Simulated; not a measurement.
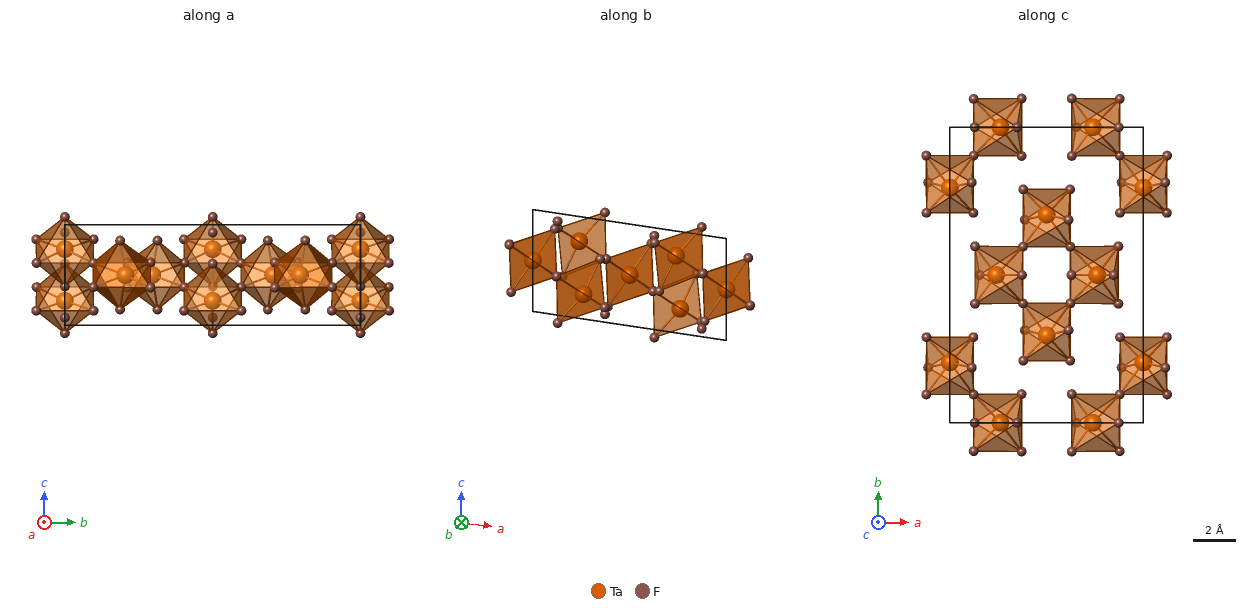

View along the a axis, along the b axis and along the c axis, drawn as a polyhedral model. The lines enclose the conventional unit cell; boundary atoms appear with their images. Some atoms of the next cells are drawn as well.

Cell parameters: a = 9.468 Å, b = 14.302 Å, c = 4.926 Å, α = 90.00°, β = 98.53°, γ = 90.00°.

Bond cut-offs: F–Ta up to 2.36 Å (cut-off distances).

The composition is TaF₅.

> Identify the Bravais lattice.

Base-centred monoclinic.

> Which atoms are bonded to Ta?

Six F in a distorted octahedral arrangement at about 1.8 to 2.1 Å.

> In how many dimensions do the bonds extend?

The bonds build separate Ta4F20 groups.

> What shapes are drawn, and how do they link up?

The polyhedra are TaF6 octahedra; they share corners.

The model was built from a structure listed in the Materials Project. Earlier steps of the study may have refined or changed the cell and positions. It was run through an electronic-structure code as a DFT input.

Run time: the run behind this (24 atoms in its input) took 32 s on one thread of Intel Xeon 6975P-C (Granite Rapids). Launch command: `dft run input.yaml --threads 1 --pin off --max-ram 2560MiB --backend cpu --events-out ev --progress --plain --runs-dir out`. The host was shared with other jobs. The program was a development build.
